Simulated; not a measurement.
**Run report: CsAu, molecular dynamics (part 1 of 2)**

CsAu (Pm-3m, 4 atoms in the cell), computed with DFT, PBEsol, PAW with the program's default frozen-core files, scalar-relativistic, no spin polarisation.

The structure derives from an entry of the Crystallography Open Database. It belongs to a series of runs on one base structure; here: 15 steps of 3.0 fs from 800 K.

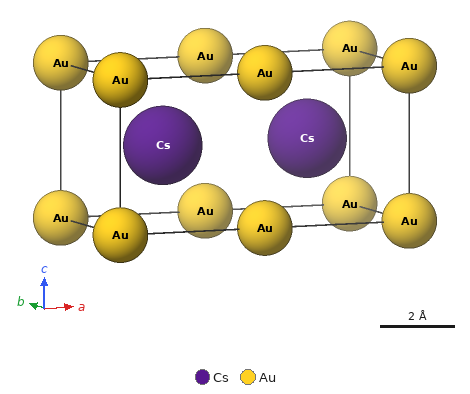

Figure 1. The input geometry (spheres-only view of the cell of the calculation, seen slightly off an axis). An atom can appear more than once, as a periodic image.

**Input**
```yaml
crystal:
  lattice:
    - [8.516, 0.0, 0.0]
    - [0.0, 4.258, 0.0]
    - [0.0, 0.0, 4.258]
  atoms:
    - { symbol: Cs, position: [0.25, 0.5, 0.5] }
    - { symbol: Cs, position: [0.75, 0.5, 0.5] }
    - { symbol: Au, position: [0.0, 0.0, 0.0] }
    - { symbol: Au, position: [0.5, 0.0, 0.0] }
kpoints:
  mp_grid: { grid: [3, 5, 5] }
scf:
  occupations: { method: fermi_dirac, width: 0.08 }
hamiltonian:
  xc: pbesol
  pseudopotentials: { kind: paw }
output:
  forces: true
  stress: true
md:
  timestep: 3.0
  n_steps: 15
  ensemble: nve
  temperature: 800
  initial_velocities: maxwell_boltzmann
  seed: 807517
```

Launched with:
```bash
dft run input.yaml --threads 2 --pin off --max-ram 4096MiB --backend cpu --events-out ev --progress --plain --runs-dir out
```

**Log**
```
Warning: md: disabling space-group detection — thermal motion breaks the input geometry's symmetry, so no spatial operation reduces the k-mesh or symmetrises the density; time reversal is kept, so that k and −k are solved as one point where they differ and the mesh holds both, and exact exchange and, on two spinor components, a DFT+U term hold to it where the run has them: on two components no moment then forms, and a state that bears one, which a typed moment (crystal.atoms[].spin; refused beside efield: under a hybrid functional) reaches, can lie lower, under hf by electronvolts; crystal.symmetry.detect: false (a key that needs symmetry detection or time reversal refuses this as the deck is read) with time_reversal: false beside it drops time reversal too
Warning: output.stress: scf.convergence.dr2_threshold = 4e-9 eV (the default of an md: trajectory) is looser than the 4e-10 eV advised for a printed stress (1e-10 eV for each atom of the cell: 4). What an SCF threshold leaves in a stress goes as its square root, and in the free energy as the threshold itself, and one threshold admits the most on a small cell: of the crystals measured, under no hybrid functional and no lock of the moments, on runs that ended without the residual-converged pass, on stresses that held no estimate of that error, the worst erred by over 100 MPa in a component at 1e-7 eV an atom and by under 5 at 1e-10. Set scf.convergence.dr2_threshold to 4e-10 eV or tighter. The threshold is an SCF's pass mark: one that does not reach it within its budget of iterations ends unconverged, or closes short of it on a stop that the run arms, and scf.convergence.dr2_threshold's page says what that costs each kind of run
Engine: dft, x86_64-unknown-linux-gnu
Pseudopotentials: kind: paw
Pseudopotential: Cs, paw, valence charge 9, recommended cutoff 420 eV (normal), Cs.paw
Pseudopotential: Au, paw, valence charge 19, recommended cutoff 420 eV (normal), Au.paw
Functional definition: PBEsol
  exchange = pbesol_x
  correlation = pbesol_c
Crystal: 4 atoms, lattice volume = 154.400 Å³
Basis set: ecut = 420 eV, 3013 PW (Γ), exchange–correlation on 120×60×60 points (8 copies of the dense FFT grid, shifted against one another)
Bands: 34, of which v1, the nominal top of the filled ones, is band 28 counted from 1 (27 counted from 0)
Symmetry: 1 space group operations
k-points: 38 of 75 (time reversal used)
Non-local potential: Cs, projectors of the file, l = 0: 3, l = 1: 2, l = 2: 2, l = 3: 2
Non-local potential: Au, projectors of the file, l = 0: 3, l = 1: 2, l = 2: 2, l = 3: 1
PAW form: soft (Blöchl's): semilocal exchange-correlation on the pseudo side does not see the compensation charge
PAW frozen core: Cs, regenerated for the run's functional, and the local potential with it (the file was generated under x = pbe(κ = 0.804, μ = 0.2195149727645171), c = pbe(β = 0.06672455060314922))
PAW frozen core: Au, regenerated for the run's functional, and the local potential with it (the file was generated under x = pbe(κ = 0.804, μ = 0.2195149727645171), c = pbe(β = 0.06672455060314922))
PAW one-centre angular grid: Cs, 194 points (default); XC on 64 Gauss nodes
PAW one-centre angular grid: Au, 590 points (default); XC on 64 Gauss nodes
Initial density: superposition of atomic densities (neutral atoms: chi_scale 0, normalization atom), corrected by the library's trained network
Initial wavefunctions: pseudopotential atomic-orbital guess
Functional: x = pbesol(κ = 0.804, μ = 0.12345679012345678), c = pbesol(β = 0.046)
SCF iter   1: F=—  HF=-37186.446217 eV  |F-HF|=—  |Δ(HF+E_count)|=         —  Δρ=1.94e-3  dr2=9.60e-3  ethr=1.77e-3  ⟨swp⟩=6.7  Hψ=5564  notcnv=0
preconditioner: auto → Resta (q_TF=auto, 2.304 Å⁻¹)  ε∞=6.6  [insulator: Δε(μ)=1.403 eV  Ē_g=7.604 eV  σ=0.080 eV  W_gap=1.00  n_scr=38 (ndim 8)  ℏωp=17.9 eV  f_vac=0.000  D(μ)=0.00/eV (n_scr^D=0)  ε∞_Penn≈6.6]
SCF iter   2: F=—  HF=-37186.445600 eV  |F-HF|=—  |Δ(HF+E_count)|=   6.16e-4  Δρ=9.09e-4  dr2=1.53e-3  ethr=1.71e-5  ⟨swp⟩=2.4  Hψ=2319  notcnv=0  defer=1
SCF iter   3: F=—  HF=-37186.445835 eV  |F-HF|=—  |Δ(HF+E_count)|=   2.35e-4  Δρ=3.69e-4  dr2=2.95e-4  ethr=2.74e-6  ⟨swp⟩=2.2  Hψ=1735  notcnv=0  defer=1
SCF iter   4: F=—  HF=-37186.445976 eV  |F-HF|=—  |Δ(HF+E_count)|=   1.41e-4  Δρ=8.55e-5  dr2=9.94e-6  ethr=5.27e-7  ⟨swp⟩=2.0  Hψ=1728  notcnv=0  defer=1
SCF iter   5: F=—  HF=-37186.445993 eV  |F-HF|=—  |Δ(HF+E_count)|=   1.69e-5  Δρ=2.21e-5  dr2=9.33e-7  ethr=1.77e-8  ⟨swp⟩=2.0  Hψ=2017  notcnv=0  defer=1
SCF iter   6: F=—  HF=-37186.445989 eV  |F-HF|=—  |Δ(HF+E_count)|=   3.74e-6  Δρ=6.08e-6  dr2=6.30e-8  ethr=1.67e-9  ⟨swp⟩=2.1  Hψ=1994  notcnv=0  defer=1
SCF iter   7: F=—  HF=-37186.445989 eV  |F-HF|=—  |Δ(HF+E_count)|=   7.28e-9  Δρ=2.03e-6  dr2=8.21e-9  ethr=1.13e-10  ⟨swp⟩=2.3  Hψ=2101  notcnv=0  defer=1
SCF iter   8: F=-37186.445989 eV  HF=-37186.445989 eV  |F-HF|=1.19e-9  |Δ(HF+E_count)|=  5.02e-10  Δρ=9.56e-7  dr2=1.77e-9  ethr=7.14e-12  ⟨swp⟩=4.0  Hψ=4289  notcnv=0
SCF 1 converged in 8 iterations: F = -37186.445989 eV  dr2 = 1.77e-9
  greatest PAW one-centre occupation: 1.001 electrons in one spin orbital (limit 2), on the Au atom at site 2 (counted from 0), in its partial waves of l = 0
md step     0: t =     0.00 fs  T =   800.0 K  F+E_penalty+E_count = -37186.44598902 eV  E_kin = 0.310224 eV  conserved = -37186.13576503 eV  P_inst = -0.5867 GPa  (8 SCF iters)
Initial density: handed on by an earlier stage of this run
Initial wavefunctions: those handed on with the density
iter 1 solved again at ethr=2.60e-6 eV; its pass at ethr=3.10e-3 eV (dr2=1.45e-3 eV) is discarded
SCF iter   1: F=—  HF=-37186.446088 eV  |F-HF|=—  |Δ(HF+E_count)|=         —  Δρ=7.97e-4  dr2=1.36e-3  ethr=2.60e-6  ⟨swp⟩=2.3  Hψ=6615  notcnv=0
preconditioner: auto → Resta (q_TF=auto, 2.304 Å⁻¹)  ε∞=6.5  [insulator: Δε(μ)=1.410 eV  Ē_g=7.631 eV  σ=0.080 eV  W_gap=1.00  n_scr=38 (ndim 8)  ℏωp=17.9 eV  f_vac=0.000  D(μ)=0.00/eV (n_scr^D=0)  ε∞_Penn≈6.5]
SCF iter   2: F=—  HF=-37186.445777 eV  |F-HF|=—  |Δ(HF+E_count)|=   3.11e-4  Δρ=3.63e-4  dr2=2.75e-4  ethr=2.42e-6  ⟨swp⟩=2.6  Hψ=1895  notcnv=0
SCF iter   3: F=—  HF=-37186.445692 eV  |F-HF|=—  |Δ(HF+E_count)|=   8.54e-5  Δρ=7.20e-5  dr2=2.93e-5  ethr=4.91e-7  ⟨swp⟩=2.0  Hψ=1936  notcnv=0
SCF iter   4: F=—  HF=-37186.445693 eV  |F-HF|=—  |Δ(HF+E_count)|=   1.52e-6  Δρ=2.07e-5  dr2=2.51e-6  ethr=5.24e-8  ⟨swp⟩=2.0  Hψ=1948  notcnv=0
SCF iter   5: F=—  HF=-37186.445688 eV  |F-HF|=—  |Δ(HF+E_count)|=   5.40e-6  Δρ=9.64e-6  dr2=2.58e-7  ethr=4.47e-9  ⟨swp⟩=2.0  Hψ=1875  notcnv=0
SCF iter   6: F=—  HF=-37186.445688 eV  |F-HF|=—  |Δ(HF+E_count)|=   2.66e-8  Δρ=5.55e-6  dr2=5.52e-8  ethr=4.60e-10  ⟨swp⟩=2.0  Hψ=2280  notcnv=0
SCF iter   7: F=-37186.445688 eV  HF=-37186.445688 eV  |F-HF|=1.14e-9  |Δ(HF+E_count)|=   6.69e-9  Δρ=1.32e-6  dr2=3.60e-9  ethr=7.14e-12  ⟨swp⟩=3.1  Hψ=5853  notcnv=0
SCF 2 converged in 7 iterations: F = -37186.445688 eV  dr2 = 3.60e-9
md step     1: t =     3.00 fs  T =   799.2 K  F+E_penalty+E_count = -37186.44568773 eV  E_kin = 0.309923 eV  conserved = -37186.13576522 eV  P_inst = -0.5861 GPa  (7 SCF iters)
[... from here on the SCF iterations and repeated set-up lines of each step are left out, up to the last step ...]
SCF 3 converged in 7 iterations: F = -37186.444781 eV  dr2 = 3.64e-9
md step     2: t =     6.00 fs  T =   796.9 K  F+E_penalty+E_count = -37186.44478133 eV  E_kin = 0.309016 eV  conserved = -37186.13576512 eV  P_inst = -0.5842 GPa  (7 SCF iters)
SCF 4 converged in 7 iterations: F = -37186.443268 eV  dr2 = 3.78e-9
md step     3: t =     9.00 fs  T =   793.0 K  F+E_penalty+E_count = -37186.44326759 eV  E_kin = 0.307503 eV  conserved = -37186.13576503 eV  P_inst = -0.5812 GPa  (7 SCF iters)
SCF 5 converged in 7 iterations: F = -37186.441146 eV  dr2 = 3.81e-9
md step     4: t =    12.00 fs  T =   787.5 K  F+E_penalty+E_count = -37186.44114643 eV  E_kin = 0.305381 eV  conserved = -37186.13576499 eV  P_inst = -0.5768 GPa  (7 SCF iters)
SCF 6 converged in 3 iterations: F = -37186.438420 eV  dr2 = 1.84e-9
md step     5: t =    15.00 fs  T =   780.5 K  F+E_penalty+E_count = -37186.43841997 eV  E_kin = 0.302655 eV  conserved = -37186.13576487 eV  P_inst = -0.5712 GPa  (3 SCF iters)
SCF 7 converged in 3 iterations: F = -37186.435093 eV  dr2 = 1.42e-9
md step     6: t =    18.00 fs  T =   771.9 K  F+E_penalty+E_count = -37186.43509265 eV  E_kin = 0.299328 eV  conserved = -37186.13576456 eV  P_inst = -0.5644 GPa  (3 SCF iters)
SCF 8 converged in 2 iterations: F = -37186.431171 eV  dr2 = 1.46e-9
md step     7: t =    21.00 fs  T =   761.8 K  F+E_penalty+E_count = -37186.43117122 eV  E_kin = 0.295407 eV  conserved = -37186.13576416 eV  P_inst = -0.5563 GPa  (2 SCF iters)
SCF 9 converged in 2 iterations: F = -37186.426665 eV  dr2 = 2.11e-9
md step     8: t =    24.00 fs  T =   750.2 K  F+E_penalty+E_count = -37186.42666494 eV  E_kin = 0.290901 eV  conserved = -37186.13576365 eV  P_inst = -0.5469 GPa  (2 SCF iters)
SCF 10 converged in 2 iterations: F = -37186.421586 eV  dr2 = 2.43e-9
md step     9: t =    27.00 fs  T =   737.1 K  F+E_penalty+E_count = -37186.42158561 eV  E_kin = 0.285823 eV  conserved = -37186.13576284 eV  P_inst = -0.5364 GPa  (2 SCF iters)
SCF 11 converged in 7 iterations: F = -37186.415948 eV  dr2 = 3.77e-9
md step    10: t =    30.00 fs  T =   722.5 K  F+E_penalty+E_count = -37186.41594767 eV  E_kin = 0.280186 eV  conserved = -37186.13576187 eV  P_inst = -0.5246 GPa  (7 SCF iters)
SCF 12 converged in 3 iterations: F = -37186.409768 eV  dr2 = 1.32e-9
md step    11: t =    33.00 fs  T =   706.6 K  F+E_penalty+E_count = -37186.40976837 eV  E_kin = 0.274008 eV  conserved = -37186.13576087 eV  P_inst = -0.5117 GPa  (3 SCF iters)
SCF 13 converged in 3 iterations: F = -37186.403068 eV  dr2 = 6.37e-10
md step    12: t =    36.00 fs  T =   689.3 K  F+E_penalty+E_count = -37186.40306784 eV  E_kin = 0.267308 eV  conserved = -37186.13575963 eV  P_inst = -0.4976 GPa  (3 SCF iters)
SCF 14 converged in 2 iterations: F = -37186.395869 eV  dr2 = 1.57e-9
md step    13: t =    39.00 fs  T =   670.8 K  F+E_penalty+E_count = -37186.39586921 eV  E_kin = 0.260111 eV  conserved = -37186.13575800 eV  P_inst = -0.4825 GPa  (2 SCF iters)
SCF 15 converged in 3 iterations: F = -37186.388199 eV  dr2 = 3.21e-10
md step    14: t =    42.00 fs  T =   651.0 K  F+E_penalty+E_count = -37186.38819873 eV  E_kin = 0.252442 eV  conserved = -37186.13575624 eV  P_inst = -0.4662 GPa  (3 SCF iters)
iter 1 solved again at ethr=1.74e-6 eV; its pass at ethr=3.10e-3 eV (dr2=9.75e-4 eV) is discarded
SCF iter   1: F=—  HF=-37186.380371 eV  |F-HF|=—  |Δ(HF+E_count)|=         —  Δρ=7.22e-4  dr2=9.35e-4  ethr=1.74e-6  ⟨swp⟩=2.1  Hψ=6699  notcnv=0
preconditioner: auto → Resta (q_TF=auto, 2.304 Å⁻¹)  ε∞=6.5  [insulator: Δε(μ)=1.368 eV  Ē_g=7.642 eV  σ=0.080 eV  W_gap=1.00  n_scr=38 (ndim 8)  ℏωp=17.9 eV  f_vac=0.003  D(μ)=0.00/eV (n_scr^D=0)  ε∞_Penn≈6.5]
SCF iter   2: F=—  HF=-37186.380144 eV  |F-HF|=—  |Δ(HF+E_count)|=   2.27e-4  Δρ=3.35e-4  dr2=1.99e-4  ethr=1.67e-6  ⟨swp⟩=2.6  Hψ=1930  notcnv=0
SCF iter   3: F=—  HF=-37186.380083 eV  |F-HF|=—  |Δ(HF+E_count)|=   6.08e-5  Δρ=6.38e-5  dr2=2.00e-5  ethr=3.56e-7  ⟨swp⟩=2.0  Hψ=1969  notcnv=0
SCF iter   4: F=—  HF=-37186.380084 eV  |F-HF|=—  |Δ(HF+E_count)|=   1.30e-6  Δρ=1.75e-5  dr2=1.78e-6  ethr=3.58e-8  ⟨swp⟩=2.0  Hψ=1970  notcnv=0
SCF iter   5: F=—  HF=-37186.380086 eV  |F-HF|=—  |Δ(HF+E_count)|=   1.61e-6  Δρ=8.57e-6  dr2=1.97e-7  ethr=3.18e-9  ⟨swp⟩=2.0  Hψ=1853  notcnv=0
SCF iter   6: F=—  HF=-37186.380086 eV  |F-HF|=—  |Δ(HF+E_count)|=   1.60e-8  Δρ=4.87e-6  dr2=4.46e-8  ethr=3.53e-10  ⟨swp⟩=2.0  Hψ=2280  notcnv=0
SCF iter   7: F=-37186.380086 eV  HF=-37186.380086 eV  |F-HF|=1.01e-9  |Δ(HF+E_count)|=   4.89e-9  Δρ=1.15e-6  dr2=2.98e-9  ethr=7.14e-12  ⟨swp⟩=3.0  Hψ=5849  notcnv=0
SCF 16 converged in 7 iterations: F = -37186.380086 eV  dr2 = 2.98e-9
md step    15: t =    45.00 fs  T =   630.1 K  F+E_penalty+E_count = -37186.38008587 eV  E_kin = 0.244332 eV  conserved = -37186.13575426 eV  P_inst = -0.4490 GPa  (7 SCF iters)
```

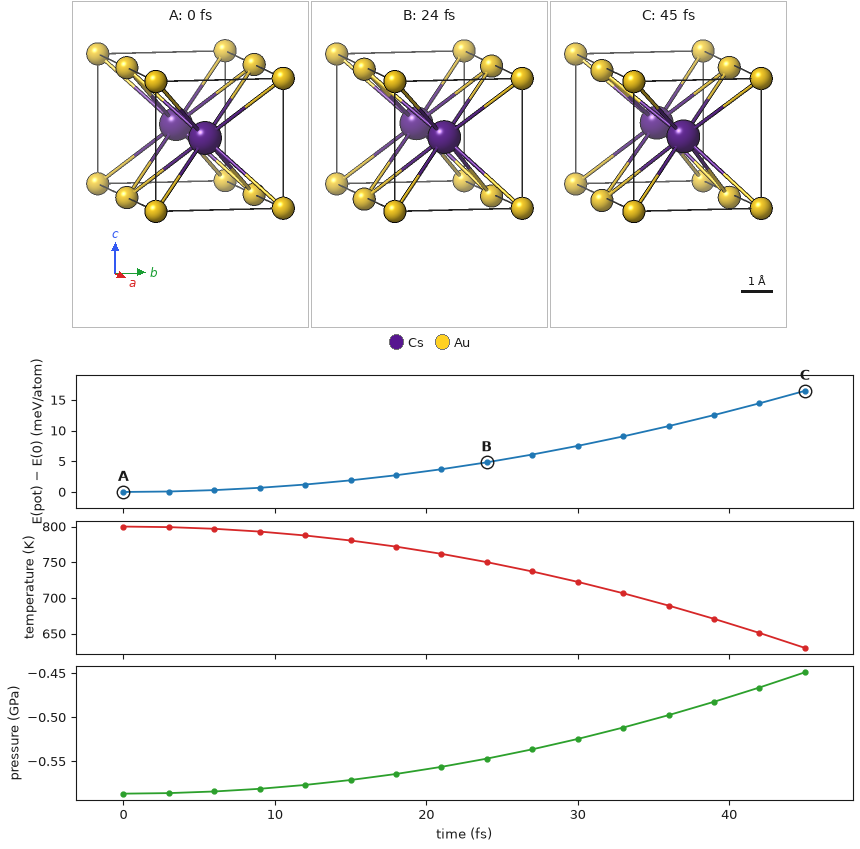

Figure 2. Frames of the molecular dynamics (ball-and-stick, simulation cell, seen slightly off an axis) above the curves, on which the letters mark them. The trajectory kept here has 16 frames over 45 fs. The temperature starts at 800 K, ranges from 630 to 800 K and averages 695 K over the second half. The potential energy ends 16.5 meV/atom above its first value. The conserved quantity stays within 0.0027 meV/atom. With the common drift removed, the root-mean-square displacement is 0.13 Å.

```
SCF converged after 7 iterations
Free energy (F): -37186.380086 eV
Harris-Foulkes:  -37186.380086 eV  (|F-HF|=1.01e-9)
Internal energy: -37186.380069 eV  (E = F + TS)
E sigma→0 (E₀):  -37186.380078 eV
Entropy (-TS):   -0.000017 eV (-0.004 meV/atom)
Fermi energy:    7.223645 eV
--- Per-component energies (eV) ---
  E_band       = -919.388560
  E_kinetic    = 1501.655327
  E_local      = -6639.791073  (includes V_loc(G=0)·N_el)
  E_nonlocal   = 216.153933
  E_hartree    = 2790.024578
  E_xc         = -798.347819
  E_vxc        = -800.986147  (∫ρ·V_xc dr)
  E_paw        = -29100.562131  (= ΣΔE_a)
  E_vpaw       = -776.472545  (= ΣTr[D̂ρ^β])
  E_aug_tail   = 0.002758  (compensation charges beyond the density's cutoff)
  E_ewald      = -5156.422921
  E_core_change = 0.907278  (= ΣΔE_core)
  E_smearing   = -0.000017  (= −TS)
  E_closure    = -0.000000  (closes the sum)
  Σ components = -37186.380086   (vs F -37186.380086, Δ=0.00e0)
```

Time and hardware: the run behind this (4 atoms in its input) took 93 s of wall time on 2 threads of AMD EPYC 7R43 (Zen 3), with a peak memory of 0.62 GiB. The host was shared, so the time is rough. The program was a development build.
